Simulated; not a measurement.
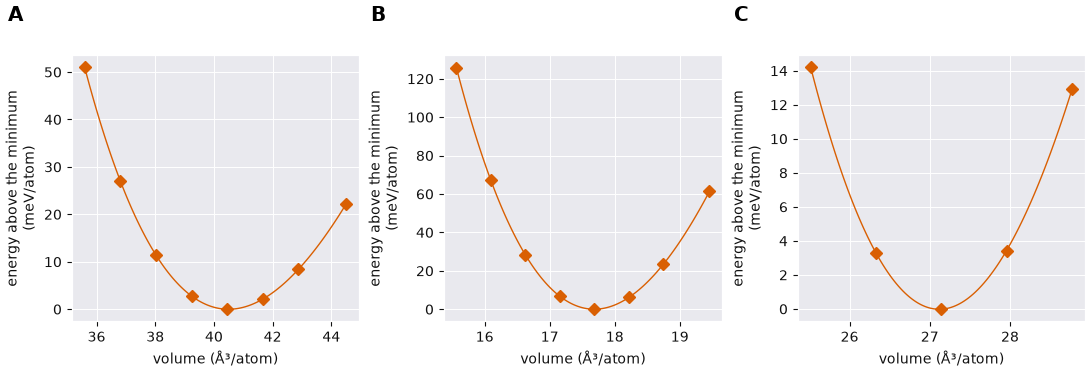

Each panel shows the energy above the minimum against volume for one of these solids: BaAu₂, P6/mmm (No. 191); CsPbBr₃, Pm-3m (No. 221); Zr₂Ni, I4/mcm (No. 140).

How it was computed, with an electronic-structure code: third-order Birch-Murnaghan fit to density functional energies at scaled volumes of the given relaxed cell, shape and atoms relaxed at each volume (as far as symmetry leaves them free); energies count from the fitted minimum; plane waves with PAW datasets, Γ-centred k mesh. Level: PBEsol, no spin polarisation.

Match the panels to the solids.

Answer. A is CsPbBr₃ (energy above the minimum from 0.0 meV/atom to 51.0 meV/atom, V0 40.5 Å³/atom, B0 21.5 GPa); B is Zr₂Ni (energy above the minimum from 0.0 meV/atom to 125.8 meV/atom, V0 17.69 Å³/atom, B0 129 GPa); C is BaAu₂ (energy above the minimum from 0.0 meV/atom to 14.2 meV/atom, V0 27.12 Å³/atom, B0 44.4 GPa).

For Zr₂Ni, limits of the calculation: no spin polarisation, a magnetic state may lie lower.

Cost: 21 of the runs behind this (inputs of 3 to 6 atoms) took 2.8 s to 4 min of wall time each (median 51 s), on 1 to 2 threads of various Arm Neoverse and Intel Xeon processors. The hosts were shared, and the program was a development build.
